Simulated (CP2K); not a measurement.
# A series of single points on In

System: In (2 atoms in the cell).
Method: Kohn-Sham DFT of a periodic cell, PBE, GTH-PBE with UZH-TZVP basis, no spin polarisation (CP2K 2026.2).

The 6 runs differ only in the geometry, by an even scaling of the cell at fixed fractional positions. The structure derives from a Materials Project entry.

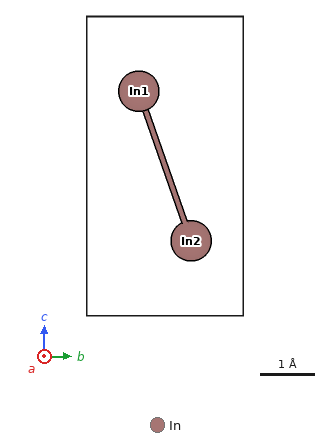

Figure 1. The structure of run 4 (ball-and-stick view of the cell of the calculation, along the a axis; atoms are numbered from 1 in the order of the input).

**Input of run 4**
```
&GLOBAL
  PROJECT in_eos
  RUN_TYPE ENERGY_FORCE
  PRINT_LEVEL LOW
&END GLOBAL
&FORCE_EVAL
  METHOD QS
  STRESS_TENSOR ANALYTICAL
  &DFT
    BASIS_SET_FILE_NAME BASIS_MOLOPT_UZH
    POTENTIAL_FILE_NAME POTENTIAL_UZH
    WFN_RESTART_FILE_NAME previous-RESTART.kp
    &MGRID
      CUTOFF 450
      REL_CUTOFF 60
      NGRIDS 4
    &END MGRID
    &QS
      METHOD GPW
      EPS_DEFAULT 1.0E-10
    &END QS
    &KPOINTS
      SCHEME MONKHORST-PACK 9 9 5
      GAMMA_CENTERED T
      SYMMETRY T
      SYMMETRY_BACKEND SPGLIB
    &END KPOINTS
    &SCF
      SCF_GUESS RESTART
      EPS_SCF 1.0E-6
      MAX_SCF 100
      ADDED_MOS 10
      CHOLESKY OFF
      EPS_EIGVAL 1.0E-7
      &DIAGONALIZATION ON
        ALGORITHM STANDARD
      &END DIAGONALIZATION
      &MIXING ON
        METHOD BROYDEN_MIXING
        ALPHA 0.4
        BETA 1.5
        NBUFFER 8
      &END MIXING
      &SMEAR ON
        METHOD FERMI_DIRAC
        ELECTRONIC_TEMPERATURE [K] 580.226
      &END SMEAR
    &END SCF
    &XC
      &XC_FUNCTIONAL PBE
      &END XC_FUNCTIONAL
    &END XC
    &PRINT
      &KPOINTS ON
      &END KPOINTS
      &MULLIKEN ON
      &END MULLIKEN
      &MO ON
        ENERGIES T
        OCCUPATION_NUMBERS T
        &EACH
          QS_SCF 0
        &END EACH
        ADD_LAST NUMERIC
      &END MO
    &END PRINT
  &END DFT
  &SUBSYS
    &CELL
      ABC 3.3575747290 3.3575747290 5.5456283735
      ALPHA_BETA_GAMMA 90.0000000000 90.0000000000 120.0000000002
      PERIODIC XYZ
    &END CELL
    &COORD
      SCALED
      In  0.6666666667 0.3333333333 0.7500000000
      In  0.3333333333 0.6666666667 0.2500000000
    &END COORD
    &KIND In
      BASIS_SET TZVP-MOLOPT-PBE-GTH-q13
      POTENTIAL GTH-PBE-q13
    &END KIND
    &PRINT
      &ATOMIC_COORDINATES ON
      &END ATOMIC_COORDINATES
      &CELL ON
      &END CELL
      &SYMMETRY ON
      &END SYMMETRY
    &END PRINT
  &END SUBSYS
  &PRINT
    &FORCES ON
    &END FORCES
    &STRESS_TENSOR ON
    &END STRESS_TENSOR
  &END PRINT
&END FORCE_EVAL
```

Command:
```bash
OMP_NUM_THREADS=1 cp2k.psmp -i in_eos.inp -o in_eos.out
```

Lattice vectors (Å) and fractional positions of run 4:
```
   3.357575    0.000000    0.000000
  -1.678787    2.907745    0.000000
   0.000000    0.000000    5.545628
In  0.666667  0.333333  0.750000
In  0.333333  0.666667  0.250000
```

Run 5 has the same physical settings and fractional positions; its lattice vectors (Å) are:
```
   3.379378    0.000000    0.000000
  -1.689689    2.926627    0.000000
   0.000000    0.000000    5.581640
```

**Results, with one run withheld**

| run | volume per atom (Å³) | free energy per atom, from the lowest run given (meV) | pressure (GPa) |
| --- | --- | --- | --- |
| 1 | 24.948 | 39.24 | 4.90 |
| 2 | 25.478 | 24.99 | 3.73 |
| 3 | 26.009 | 14.39 | 2.69 |
| 4 | 27.071 | 2.41 | 1.01 |
| 5 | 27.602 | ? | ? |
| 6 | 28.133 | 0.00 | −0.23 |

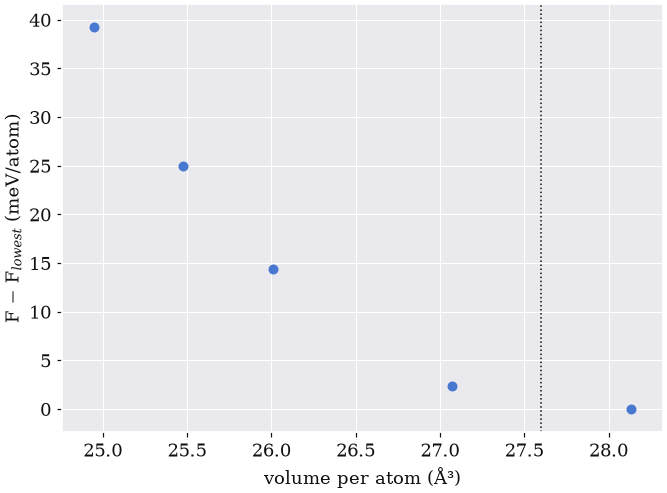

Figure 2. Free energy per atom of the runs given; the dotted line marks run 5.

What should run 5 give?

A cubic polynomial in V^(−2/3) (the Birch–Murnaghan form), fitted to the 5 runs given, misses them by at most 0.01 meV per atom. With x = V^(−2/3) − 0.11311 Å⁻², it reads F = 10.158 + 4784.8 x + 5.8553e+05 x² + 6.9866e+06 x³ (meV per atom). At run 5 it gives 0.18 meV per atom, and the run itself gives 0.18. The slope of the fit gives a pressure −dF/dV of 0.35 GPa there, and the run prints 0.35 GPa. The fit has its minimum at 27.914 Å³ per atom, where V d²F/dV² gives 29.7 GPa. Cell shape and fractional positions are held, so this is the stiffness under even scaling; the relaxed bulk modulus wasn't computed.

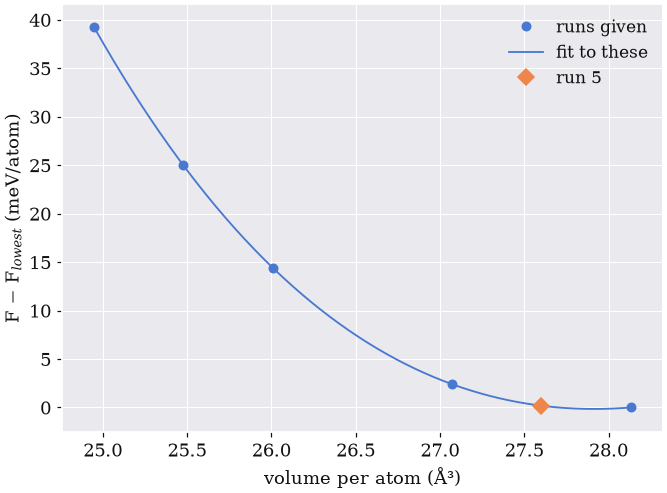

Figure 3. The fit and the withheld run.

**Some lines of the output (run 5)**
```
[...]
 CELL| Volume [angstrom^3]:                                            55.203414
 CELL_REF| Volume [angstrom^3]:                                        55.203414
                        Smear method:                                FERMI_DIRAC
  Step     Update method      Time    Convergence         Total energy    Change
  Fermi energy:                                                 0.23578936094207
  Total energy:                                              -112.64178552034556
  Total energy (extrapolated to T->0):                       -112.64149509101789
 MO| E(Fermi):            0.235789 a.u.          6.416155 eV
 MO| Band gap:            0.026332 a.u.          0.716520 eV
 MO| Band gap:            0.036886 a.u.          1.003724 eV
 MO| Band gap:            0.078382 a.u.          2.132892 eV
```

Run times: 6 timed runs behind this (PBE single point; inputs of 2 atoms) took 79 to 98 s of wall time each (median 85 s), on one thread of Arm Neoverse V1. The hosts were shared with other jobs, which can slow a run.
